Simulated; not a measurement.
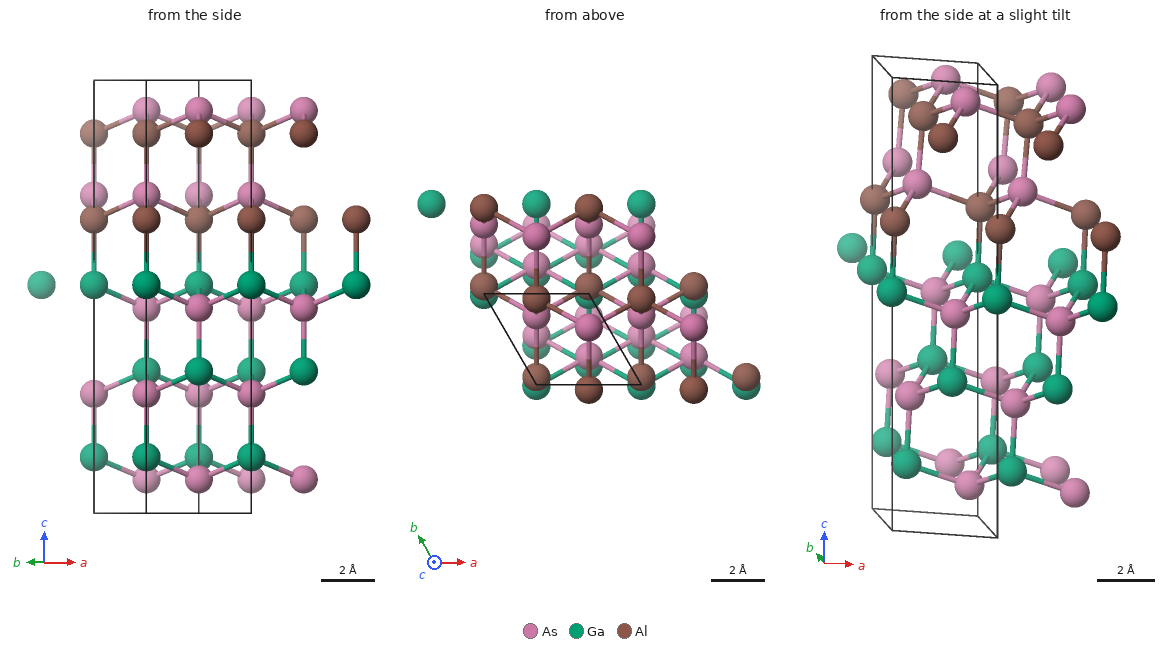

A ball-and-stick picture of a periodic stack of two materials, seen from the side, from above and from the side at a slight tilt; the box is the simulation cell in a reduced setting, and 2×2 cells are drawn in the plane (a layer on the cell's face shows at both ends).

Question: What are the two materials, and along which planes are they stacked?

Answer: GaAs (1 1 1) (F-43m, 6 atoms) and AlAs (1 1 1) (F-43m, 4 atoms).

Question: Give the in-plane cell and the period of the stack.

Answer: The in-plane vectors are 3.96 and 3.96 Å long, those of GaAs, to which AlAs is strained; the stack repeats after 16.4 Å.

The atoms and the stacking vector were relaxed with the program, DFT LDA, scalar-relativistic, plane waves, PAW, the in-plane cell held. The two parents, named as they started, are listed structures, not always the stable forms, and thin layers can change their stacking on relaxation.

Cost: the LDA cell relaxation behind this (10 atoms in its input) took 8.8 min on 4 threads of Arm Neoverse V2, with a peak memory of 1 GiB. The host was shared, so the time is rough. The program was a development build.
